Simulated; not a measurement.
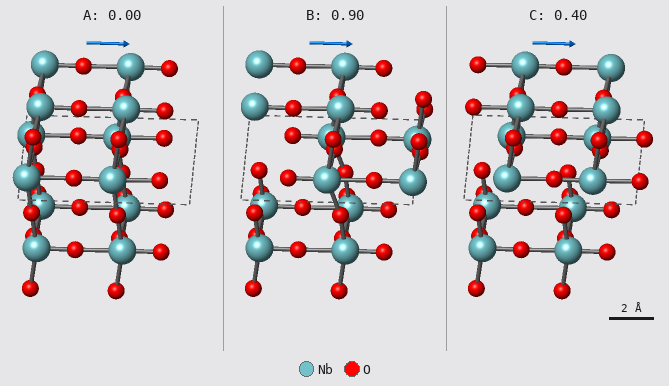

A crystal of Nb2O5 (C2/m): the crystal above a cut along the (1 0 0) plane of the conventional cell (between a plane of O below and one of Nb/O above, 1.89 Å apart) is slid rigidly by fractions of an in-plane lattice vector 3.96 Å long (a generalised stacking fault). One cut stands in each cell, which starts 12.9 Å high; nothing is relaxed, and the dashed outline marks the cut, the arrow on top the direction of slip. Style: ball-and-stick. Shown: the layers on both sides of the cut, obliquely from above.

Theory: DFT PBEsol, scalar-relativistic, plane waves, PAW. Set-up: plane-wave cutoff 420 eV; k-point mesh 7 × 7 × 2; occupations gaussian; smearing width 0.05 eV; no spin polarisation. Energies (free energies at the smearing named) are counted from the relaxed crystal.

### Rank the frames from lowest to highest energy.

Lowest first: A (the slip 0.00, 0 mJ/m²), B (the slip 0.90, 271 mJ/m²), C (the slip 0.40, 3245 mJ/m²). Over the whole scan: the curve starts and ends at zero, since a full lattice vector restores the crystal. Its highest computed point is 3850 mJ/m² at slip 0.50, which the unstable stacking-fault energy of this rigid path equals or slightly exceeds. No local minimum shows among the points, so there is no metastable fault on this line. The path isn't symmetric about half-way. Relaxation across the fault would lower the values.

Time and hardware: 10 of the runs behind this (PBEsol single point; inputs of 14 atoms) took 16 to 31 s of wall time each (median 25 s), on 2 threads of Arm Neoverse V2. Launch command: `dft run input.yaml --threads 2 --pin off --max-ram 5120MiB --backend cpu --events-out ev --progress --plain --runs-dir out`. The hosts were shared, so the times are rough. The program was a development build.
